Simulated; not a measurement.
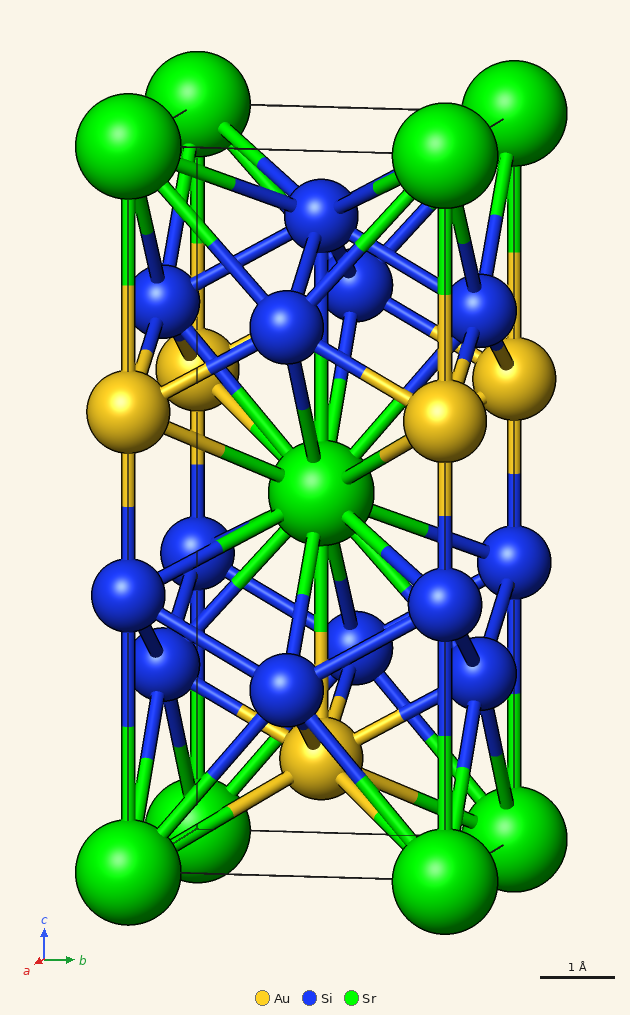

A ball-and-stick rendering, viewed slightly off an axis. The frame is the conventional unit cell; atoms at its boundary are shown with their periodic copies. Cell: a = 4.41 Å, b = 4.41 Å, c = 9.97 Å, α = 90.00°, β = 90.00°, γ = 90.00°.

The structure was taken from a structure listed in the Materials Project. Earlier steps of the study, as a rule a relaxation of our own, may have changed the cell and positions, so they can lie some per cent off the listed ones. It went into a calculation with the program.

> What can be read from this drawing?

This is SrSi₃Au. The structure has I4mm (No. 107) symmetry and a body-centred tetragonal lattice. Counting shared atoms by their share gives 2 Sr, 6 Si, 2 Au, or 10 atoms. With all contacts inside bonding distance counted, the coordination numbers are Sr 18, Si 8 to 10 (mean 8.7) and Au 10.

Electronic-structure method: DFT r2SCAN, scalar-relativistic, plane waves, PAW. Parameters: E_cut = 500 eV, k-points about 0.20 Å⁻¹ apart, Gaussian smearing of 0.05 eV, no spin polarisation.

> Does it come out as a metal, or with a gap?

No gap: in this calculation bands cross the Fermi level.

> What are the atomic charges by Bader's partition?

Sr +1.41 e; Si -0.21 to +0.07 e; Au -1.35 e.

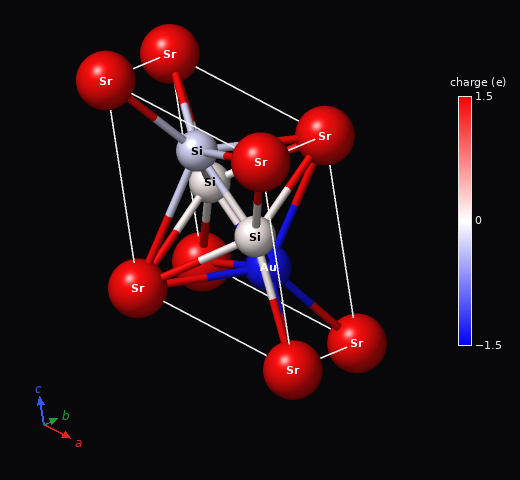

The atoms coloured by those charges. The run's cell of 5 atoms is drawn in a reduced setting, so axes and origin can differ from the first picture.

> Is this an equilibrium geometry for the method given?

Yes. All forces vanish to within 0.01 eV/Å. The pressure is 0.0 GPa, close to zero.

Time and hardware: the r2SCAN single point behind this (5 atoms in its input) took 29 s on 4 threads of AMD EPYC 9R45 (Zen 5), with a peak memory of 1.4 GiB. Launch command: `dft run input.yaml --threads 4 --pin off --max-ram 7168MiB --backend cpu --events-out ev --progress --plain --runs-dir out`. The host was shared, so the time is rough. The program was a development build.
